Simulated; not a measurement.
Cell and atoms:

```yaml
crystal:
  lattice:
    - [4.32998, 0.00000, 0.00000]
    - [-2.16499, 3.74988, 0.00000]
    - [0.00000, 0.00000, 52.94583]
  atoms:
    - { symbol: Ge, position: [0.00000, 0.00000, 0.20633] }
    - { symbol: Sb, position: [0.33333, 0.66667, 0.05436] }
    - { symbol: Sb, position: [0.66667, 0.33333, 0.02496] }
    - { symbol: Sb, position: [0.66667, 0.33333, 0.13659] }
    - { symbol: Sb, position: [0.33333, 0.66667, 0.27607] }
    - { symbol: Te, position: [0.33333, 0.66667, 0.17450] }
    - { symbol: Te, position: [0.66667, 0.33333, 0.23816] }
    - { symbol: Te, position: [0.00000, 0.00000, 0.10432] }
    - { symbol: Te, position: [0.00000, 0.00000, 0.30834] }
    - { symbol: Ge, position: [0.66667, 0.33333, 0.53966] }
    - { symbol: Sb, position: [0.00000, 0.00000, 0.38770] }
    - { symbol: Sb, position: [0.33333, 0.66667, 0.35830] }
    - { symbol: Sb, position: [0.33333, 0.66667, 0.46992] }
    - { symbol: Sb, position: [0.00000, 0.00000, 0.60941] }
    - { symbol: Te, position: [0.00000, 0.00000, 0.50784] }
    - { symbol: Te, position: [0.33333, 0.66667, 0.57149] }
    - { symbol: Te, position: [0.66667, 0.33333, 0.43765] }
    - { symbol: Te, position: [0.66667, 0.33333, 0.64167] }
    - { symbol: Ge, position: [0.33333, 0.66667, 0.87300] }
    - { symbol: Sb, position: [0.66667, 0.33333, 0.72103] }
    - { symbol: Sb, position: [0.00000, 0.00000, 0.69163] }
    - { symbol: Sb, position: [0.00000, 0.00000, 0.80325] }
    - { symbol: Sb, position: [0.66667, 0.33333, 0.94274] }
    - { symbol: Te, position: [0.66667, 0.33333, 0.84117] }
    - { symbol: Te, position: [0.00000, 0.00000, 0.90482] }
    - { symbol: Te, position: [0.33333, 0.66667, 0.77098] }
    - { symbol: Te, position: [0.33333, 0.66667, 0.97501] }
```

Question: Summarise the structure in words.

Answer: Formula: GeSb4Te4. The symmetry is that of R3m (No. 160), on a rhombohedral (trigonal R) lattice. Cell content 3 Ge, 12 Sb, 12 Te; Z = 3. Within bonding distance, the neighbour counts come to Ge 6, Sb 3 to 6 (mean 4.5) and Te 3 to 6 (mean 4.5).

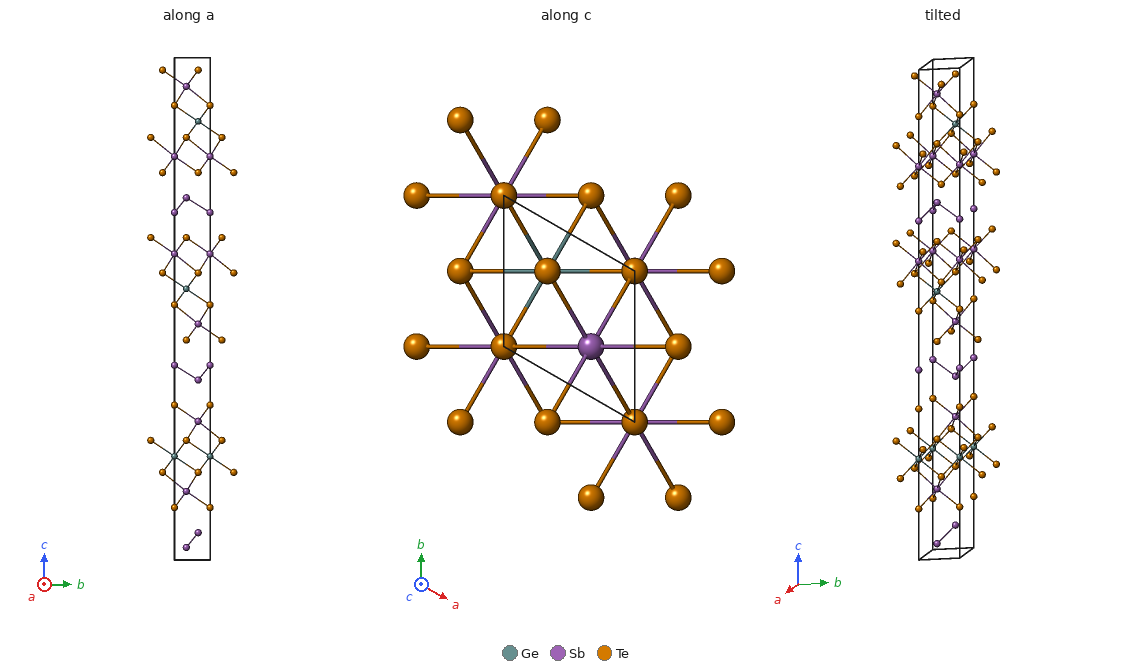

The image is a ball-and-stick drawing of a crystal, viewed along the a axis, along the c axis and slightly off an axis. Atoms at the boundary of the conventional unit cell (the box) are drawn once for each face, edge or corner they touch. A few atoms beyond the faces are included.

The initial geometry was a structure listed in the Materials Project. The cell was then strained or its atoms displaced on purpose. A calculation with the program used it as input.

Run time: the PBE single point behind this (9 atoms in its input) needed 20 s of wall time on 2 threads of AMD EPYC 9R45 (Zen 5), with a peak memory of 1.2 GiB. The command was `dft run input.yaml --threads 2 --pin off --max-ram 5120MiB --backend cpu --events-out ev --progress --plain --runs-dir out`. The host was shared with other jobs. The program was a development build.
